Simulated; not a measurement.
Crystal: GeTe, the geometry relaxed with DFT r2SCAN, scalar-relativistic, plane waves, PAW.

```
Ge Te
1.0
     4.18753    0.00000    0.00000
    -2.09376    3.62650    0.00000
     0.00000    0.00000   11.05083
Ge Te
3 3
Direct
  0.00000 0.00000 0.00756
  0.66667 0.33333 0.34090
  0.33333 0.66667 0.67423
  0.33333 0.66667 0.13810
  0.00000 0.00000 0.47144
  0.66667 0.33333 0.80477
```

What does its first Brillouin zone look like, and which path through it is standard?

It has a rhombohedral lattice (hR; extended symbol hR1). The zone is a truncated octahedron in its combinatorial type: 14 faces (6 with 4 edges, 8 with 6 edges), 36 edges, 24 vertices. Path: Γ–T–H₂ | H₀–L–Γ–S₀ | S₂–F–Γ.

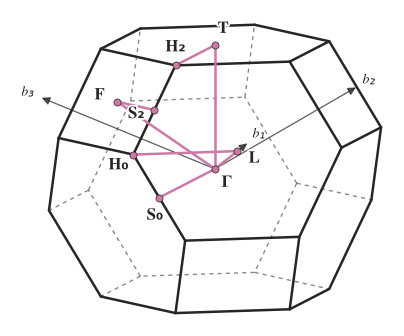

Labels and path follow the convention of Hinuma et al. (2017), as computed by seekpath; the arrows show the directions of the reciprocal primitive vectors b₁, b₂, b₃, in which coordinates are given; lengths include the factor 2π.

```csv
point,k₁,k₂,k₃,length of k (1/Å)
Γ,0,0,0,0.000
T,1/2,1/2,1/2,0.853
L,1/2,0,0,0.912
F,1/2,0,1/2,1.036
S₀,0.369,−0.369,0,1.108
S₂,0.631,0,0.369,1.108
H₀,1/2,−0.238,0.238,1.159
H₂,0.762,0.238,1/2,1.159
```

Run time: the r2SCAN cell relaxation behind this (2 atoms in its input) took 3.6 min of wall time on one thread of Arm Neoverse V1, with a peak memory of 0.73 GiB. Launch command: `dft run input.yaml --threads 1 --pin off --max-ram 3584MiB --backend cpu --events-out ev --progress --plain --runs-dir out`. The host was shared with other jobs. The program was a development build.
